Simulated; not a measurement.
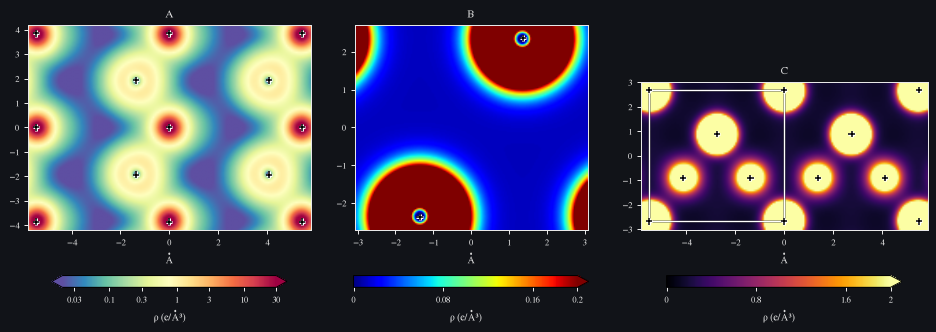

The valence pseudo-density of 3 systems, each on a plane through atoms (crosses mark nuclei in the plane).

These are results of DFT PBE, scalar-relativistic, plane waves, PAW, not measurements.

System 1: Cs, the (001) plane of the conventional cell. Space group P6₃/mmc; a cell that goes back to a database of computed crystals (as listed there, or changed since), not necessarily the ambient phase.

```yaml
crystal:
  lattice:
    - [5.45734, 0.00000, 0.00000]
    - [-2.72867, 4.72620, 0.00000]
    - [0.00000, 0.00000, 18.07358]
  atoms:
    - { symbol: Cs, position: [0.00000, 0.00000, 0.00000] }
    - { symbol: Cs, position: [0.33333, 0.66667, 0.25000] }
    - { symbol: Cs, position: [0.00000, 0.00000, 0.50000] }
    - { symbol: Cs, position: [0.66667, 0.33333, 0.75000] }
```

System 2: HfN, the (110) plane of the conventional cell. Space group P6₃/mmc; a structure from a database of computed crystals, not necessarily the ambient phase; changed on purpose from its base cell (biaxial strain in the a-b plane, c and atoms relaxed: -2.0 %); computed pressure about 8 GPa in this cell.

System 3: ZnS, the (101) plane of the conventional cell. Space group F-43m.

Match each panel to its system.

Answer. Panel A is system 3, ZnS: the plane holds Zn and S. Zn–S (2.36 Å): the density is about 0.5 e/Å³ at the midpoint. Panel B is system 1, Cs: the plane holds Cs. Cs–Cs (5.46 Å): the density is about 0.01 e/Å³ at the midpoint. Panel C is system 2, HfN: the plane holds Hf and N. Hf–N (2.26 Å): the density is about 0.53 e/Å³ at the midpoint.

Timing: 3 timed runs behind this (PBE cell relaxation; inputs of 2 to 4 atoms) took 7 s to 2.3 min of wall time each, on 1 to 2 threads of Arm Neoverse V1 or Arm Neoverse V2. Launch command of the longest: `dft run input.yaml --threads 1 --pin off --max-ram 2560MiB --backend cpu --events-out ev --progress --plain --runs-dir out`. The hosts were shared, and the program was a development build.
